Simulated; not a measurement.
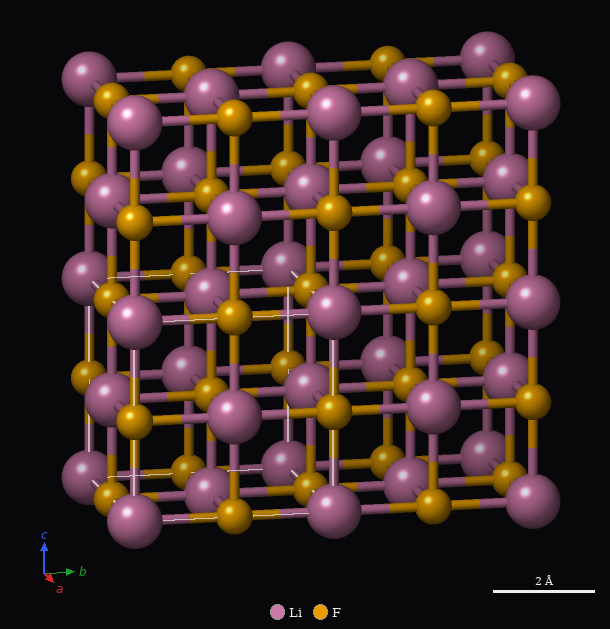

Crystal structure, ball-and-stick style, seen slightly off an axis. 1×2×2 cells are drawn; the solid outline is the conventional unit cell.

LiF, space group Fm-3m (No. 225), a = 4.07 Å, b = 4.07 Å, c = 4.07 Å, α = 90.00°, β = 90.00°, γ = 90.00°.

Calculation details: DFT PBE, scalar-relativistic, plane waves, PAW; wavefunction cutoff 420 eV, k-points about 0.27 Å⁻¹ apart, Gaussian smearing of 0.02 eV, no spin polarisation.

> What is the band gap, if any?

An insulator at this level, with a gap of 8.83 eV, direct.

It goes back to a structure as deposited in the Crystallography Open Database. Earlier steps of the study, as a rule a relaxation of our own, may have changed the cell and positions, so they can lie some per cent off the listed ones. The program was used for an electronic-structure calculation on it.

Cost: a run of the calculation behind this (2 atoms in its input, 2 SCF iterations) took 1.3 s of wall time on one thread of Arm Neoverse V1. The host was shared, and the program was a development build.
